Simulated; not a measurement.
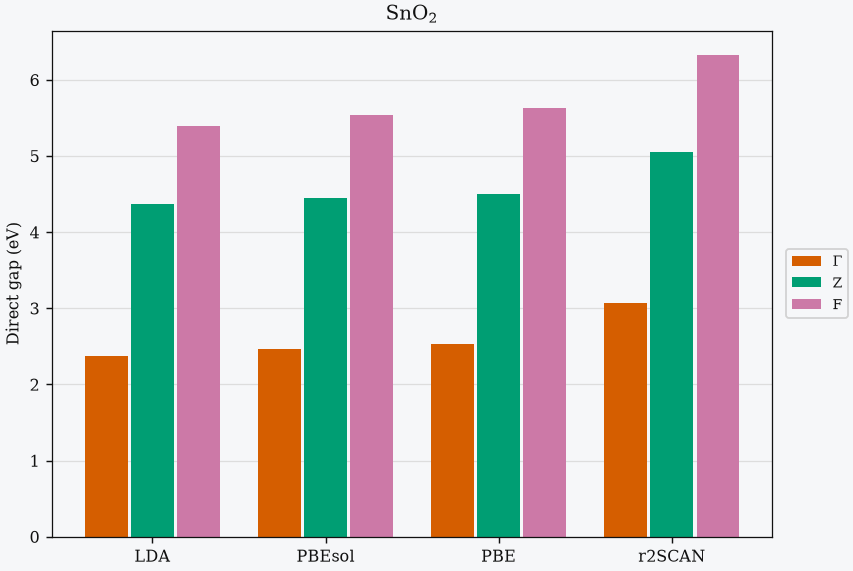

Direct gap at each named k point, by several methods on one cell of SnO2, space group R-3m, 3 atoms in the primitive cell, volume scaled by a factor 0.94; a = 3.168 Å, c = 14.108 Å (hexagonal axes). All runs are without spin-orbit coupling and carry no moments. In reduced coordinates of the cell that was run, Z is (0.5, 0.5, 0.5) and F is (0.5, 0.5, 0). The cell is at 9 GPa in PBE. The smallest gap is indirect or lies off these points.

Question: Does r2SCAN open these direct gaps by one amount over PBE?

Answer: The shifts are +0.54 eV at Γ, +0.55 eV at Z and +0.70 eV at F, and at points that aren't plotted +0.71 eV (L): over the named points that both runs hold, a spread of 0.17 eV on a mean of 0.62 eV, so one shift describes them only roughly.

Question: How do the methods rank at Γ?

Answer: From low to high: LDA 2.37, PBEsol 2.46, PBE 2.53, r2SCAN 3.07 eV.

| method | program | Γ (eV) | Z (eV) | F (eV) |
| --- | --- | --- | --- | --- |
| LDA | LAPW | 2.37 | 4.37 | 5.40 |
| PBEsol | LAPW | 2.46 | 4.45 | 5.54 |
| PBE | LAPW | 2.53 | 4.50 | 5.63 |
| r2SCAN | LAPW | 3.07 | 5.05 | 6.33 |

Settings. LDA: all-electron LAPW, 10×10×10 k mesh, Fermi-Dirac smearing of 0.05 eV. PBEsol: all-electron LAPW, 10×10×10 k mesh, Fermi-Dirac smearing of 0.05 eV. PBE: all-electron LAPW, 10×10×10 k mesh, Fermi-Dirac smearing of 0.05 eV. r2SCAN: all-electron LAPW, 10×10×10 k mesh, Fermi-Dirac smearing of 0.05 eV.

LDA, GGA and most meta-GGA functionals understate gaps. The usual form of SnO2 is rutile. Over all k points computed the smallest gap is 2.19 eV in LDA, 2.28 eV in PBEsol, 2.36 eV in PBE and 2.90 eV in r2SCAN, from the valence top at (0, 0.2, −0.2) in reduced coordinates to the conduction bottom at Γ. In reduced coordinates of the cell that was run, L is (0.5, 0, 0).

Wall time of the runs with 3 atoms in the input: LDA single point, 26 s; r2SCAN single point, 29 s; PBEsol single point, 30 s; PBE single point, 40 s. They ran on 2 threads of various AMD EPYC, Arm Neoverse and Intel Xeon processors. Launch command of the longest: `dft run input.yaml --threads 2 --pin off --max-ram 6144MiB --backend cpu --events-out ev --progress --plain --runs-dir out`. The times give a sense of scale, and aren't a controlled comparison. The hosts were shared, and the program was a development build.
